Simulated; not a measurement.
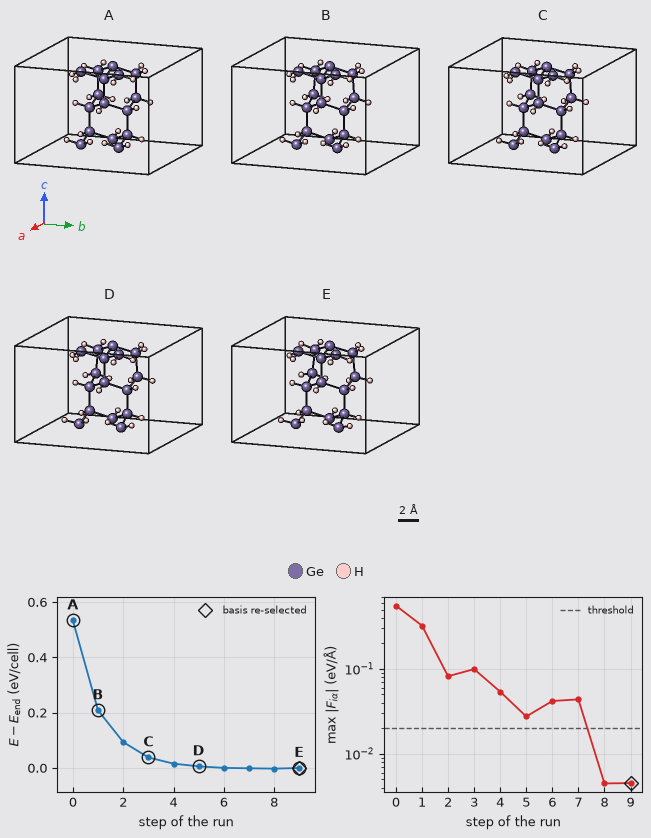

Frames of a relaxation of a wire of composition Ge₈H₁₁, marked on the history of the run. The picture is a ball-and-stick view of the cell of the calculation, with the vacuum cut short (origin shifted), seen slightly off an axis.

Case: wire along [1 1 1], 16 atoms a period, capped with H.

These are results of DFT PBE, scalar-relativistic, plane waves, PAW, not measurements.

The input:
```yaml
crystal:
  lattice:
    - [16.6, 0.0, 0.0]
    - [0.0, 15.9, 0.0]
    - [0.0, 0.0, 9.9784709762]
  atoms:
    - { symbol: Ge, position: [0.5708418122, 0.5, 0.1666666667] }
    - { symbol: Ge, position: [0.4291581878, 0.5, 0.75] }
    - { symbol: Ge, position: [0.4291581878, 0.5, 0.5] }
    - { symbol: Ge, position: [0.5708418122, 0.5, 0.4166666667] }
    - { symbol: Ge, position: [0.3583163756, 0.371896424, 0.1666666667] }
    - { symbol: Ge, position: [0.6416836244, 0.371896424, 0.5] }
    - { symbol: Ge, position: [0.5, 0.628103576, 0.8333333333] }
    - { symbol: Ge, position: [0.5, 0.371896424, 0.0833333333] }
    - { symbol: Ge, position: [0.3583163756, 0.628103576, 0.4166666667] }
    - { symbol: Ge, position: [0.6416836244, 0.628103576, 0.75] }
    - { symbol: Ge, position: [0.3583163756, 0.628103576, 0.1666666667] }
    - { symbol: Ge, position: [0.6416836244, 0.628103576, 0.5] }
    - { symbol: Ge, position: [0.5, 0.371896424, 0.8333333333] }
    - { symbol: Ge, position: [0.5, 0.628103576, 0.0833333333] }
    - { symbol: Ge, position: [0.3583163756, 0.371896424, 0.4166666667] }
    - { symbol: Ge, position: [0.6416836244, 0.371896424, 0.75] }
    - { symbol: H, position: [0.6583072293, 0.5, 0.1152225792] }
    - { symbol: H, position: [0.3416927707, 0.5, 0.8014440874] }
    - { symbol: H, position: [0.3145836671, 0.2928143652, 0.1152225792] }
    - { symbol: H, position: [0.3145836671, 0.4509784828, 0.1152225792] }
    - { symbol: H, position: [0.5979509158, 0.2928143652, 0.4485559126] }
    - { symbol: H, position: [0.7291490415, 0.371896424, 0.4485559126] }
    - { symbol: H, position: [0.4562672914, 0.7071856348, 0.7818892459] }
    - { symbol: H, position: [0.5437327086, 0.2928143652, 0.1347774208] }
    - { symbol: H, position: [0.4020490842, 0.7071856348, 0.4681107541] }
    - { symbol: H, position: [0.2708509585, 0.628103576, 0.4681107541] }
    - { symbol: H, position: [0.6854163329, 0.7071856348, 0.8014440874] }
    - { symbol: H, position: [0.6854163329, 0.5490215172, 0.8014440874] }
    - { symbol: H, position: [0.3145836671, 0.7071856348, 0.1152225792] }
    - { symbol: H, position: [0.3145836671, 0.5490215172, 0.1152225792] }
    - { symbol: H, position: [0.5979509158, 0.7071856348, 0.4485559126] }
    - { symbol: H, position: [0.7291490415, 0.628103576, 0.4485559126] }
    - { symbol: H, position: [0.4562672914, 0.2928143652, 0.7818892459] }
    - { symbol: H, position: [0.5437327086, 0.7071856348, 0.1347774208] }
    - { symbol: H, position: [0.4020490842, 0.2928143652, 0.4681107541] }
    - { symbol: H, position: [0.2708509585, 0.371896424, 0.4681107541] }
    - { symbol: H, position: [0.6854163329, 0.2928143652, 0.8014440874] }
    - { symbol: H, position: [0.6854163329, 0.4509784828, 0.8014440874] }
basis:
  ecutwfc: 420
kpoints:
  mp_grid: { grid: [1, 1, 6] }
hamiltonian:
  xc: pbe
scf:
  occupations: { method: gaussian, width: 0.05 }
output:
  forces: true
  stress: true
  eigenvalues: true
  populations: true
  write_density: true
  write_potential: true
  elf: true
  volumetric_format: npy
relax:
  adjacent_minimum: "off"
  f_tol: 0.02
  max_steps: 45
  cell: { fix: [a, b, alpha, beta, gamma], stress_tol: 0.03 }
```

Run as
```bash
dft run input.yaml --threads 4 --pin off --max-ram 11264MiB --backend cpu --events-out ev --progress --plain --runs-dir out
```

### What happens along the run?

Over 8 accepted moves (9 points after the start) the energy falls by 0.534 eV per cell of the calculation. Largest force component: 0.56 eV/Å at the start, 0.0045 eV/Å at the end. At 1 point the geometry stayed and the basis and grid were re-selected for the new cell (energy shift of 2.3 meV per cell of the calculation at most each time). The largest moves relative to the structure's centre, 0.57 Å, are those of H19, H27, H29 and H37. Largest moves by element: H 0.57 Å, Ge 0.31 Å. Along the periodic axis the drawn cell goes c 9.978 → 9.910 Å (−0.7 %). Near-neighbour distances that change, for instance: Ge10–Ge12 2.495 → 2.446 Å, Ge1–Ge14 2.495 → 2.456 Å, Ge1–Ge4 2.495 → 2.469 Å, Ge1–H17 1.540 → 1.555 Å. Bond angles that change, for instance: Ge3–Ge15–Ge5 109.5° → 113.5°, Ge8–Ge5–Ge15 109.5° → 112.7°, Ge8–Ge1–Ge14 109.5° → 111.7°. Cost: 7.2 min on 4 threads of Arm Neoverse V2, with other jobs on the host, peak memory 7.4 GiB. Energy changes below include the shifts from bases selected anew. From step 0 to 1: H atoms move most (0.19 Å), energy −0.325 eV per cell of the calculation. From step 1 to 3: H atoms move most (0.20 Å), energy −0.170 eV per cell of the calculation. From step 3 to 5: H atoms move most (0.13 Å), energy −32.3 meV per cell of the calculation. From step 5 to 9: H atoms move most (0.13 Å), energy −5.9 meV per cell of the calculation.
